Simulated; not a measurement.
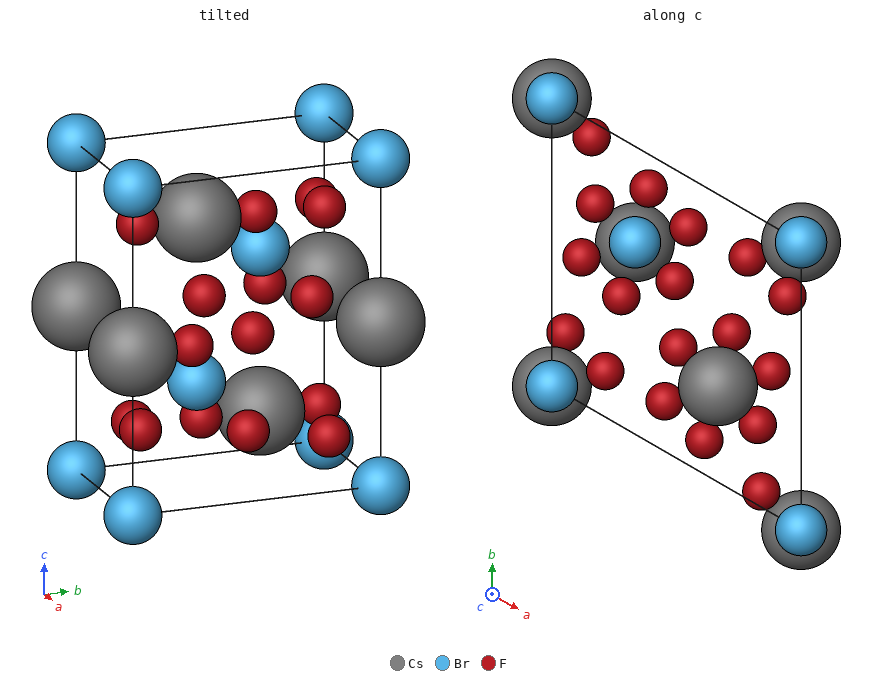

We look at a spheres-only model of the crystal slightly off an axis and along the c axis. One conventional unit cell is framed, with atoms on its boundary repeated.

Edges and angles: a = 7.80 Å, b = 7.80 Å, c = 7.96 Å, α = 90.00°, β = 90.00°, γ = 120.00°.

> Determine the stoichiometry.

CsBrF₆. The cell holds 3 Cs, 3 Br, 18 F, counting shared atoms by their share.

> Identify the Bravais lattice.

Rhombohedral (trigonal R) lattice; the crystal system is trigonal.

The initial geometry was a structure as deposited in the Crystallography Open Database. Earlier steps of the study, as a rule a relaxation of our own, may have changed the cell and positions, so they can lie some per cent off the listed ones. It went into a calculation with the program.

Run time: a run of the r2SCAN single point behind this (8 atoms in its input) took 15 s (wall time) on 2 threads of Arm Neoverse V1, with a peak memory of 0.76 GiB. The host was shared, so the time is rough. The program was a development build.
